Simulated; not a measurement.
System: ScB₂, space group P6/mmm (No. 191).

Structure:
```cif
data_structure
_symmetry_space_group_name_H-M 'P 1'
_symmetry_Int_Tables_number 1
_cell_length_a 3.1260
_cell_length_b 3.1260
_cell_length_c 3.4837
_cell_angle_alpha 90.000
_cell_angle_beta 90.000
_cell_angle_gamma 120.000
_cell_volume 29.48
loop_
_atom_site_label
_atom_site_type_symbol
_atom_site_fract_x
_atom_site_fract_y
_atom_site_fract_z
_atom_site_occupancy
Sc1 Sc 0.00000 0.00000 0.00000 1
B1 B 0.33333 0.66667 0.50000 1
B2 B 0.66667 0.33333 0.50000 1
```

Calculation: third-order Birch-Murnaghan fit to density functional energies at scaled volumes of the given relaxed cell, shape and atoms relaxed at each volume (as far as symmetry leaves them free); energies count from the fitted minimum; plane waves with PAW datasets, Γ-centred k mesh. Level: PBEsol, no spin polarisation.

- wave cutoff: 420 eV
- k mesh: 18×18×12
- occupations: Gaussian
- smearing width: 0.1 eV

What does the calculation give for the energy above the minimum and pressure against volume? The volume takes the values 9.238, 9.532, 9.827, 10.122, 10.417 Å³/atom.

A third-order Birch–Murnaghan fit gives V0 = 9.83 Å³/atom, B0 = 199 GPa and B′ = 3.8. The energy above the minimum is 24.2 meV/atom at volume 9.238 Å³/atom and 20.1 meV/atom at 10.417 Å³/atom; the lowest computed point is at volume 9.827 Å³/atom (0.0 meV/atom). The pressure falls from 13.86 GPa at volume 9.238 Å³/atom to −10.37 GPa at 10.417 Å³/atom, and changes sign near 9.83 Å³/atom. The solid is metallic at every point.

| volume (Å³/atom) | energy above the minimum (meV/atom) | pressure (GPa) |
| --- | --- | --- |
| 9.238 | 24.2 | 13.86 |
| 9.532 | 5.7 | 6.43 |
| 9.827 | 0.0 | 0.00 |
| 10.122 | 5.3 | −5.56 |
| 10.417 | 20.1 | −10.37 |

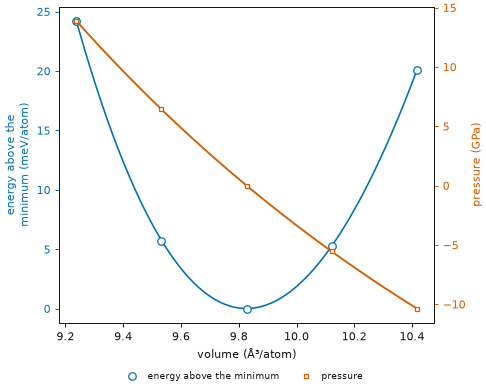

Wall times with 3 atoms in the input, where recorded: PBEsol fixed-volume relaxation (4 runs), 48 to 56 s each; PBEsol cell relaxation, 96 s. They ran on one thread of AMD EPYC 7571. Launch command: `dft run input.yaml --threads 1 --pin off --max-ram 2560MiB --backend cpu --events-out ev --progress --plain --runs-dir out`. This isn't a like-for-like benchmark. The hosts were shared with other jobs. The program was a development build.
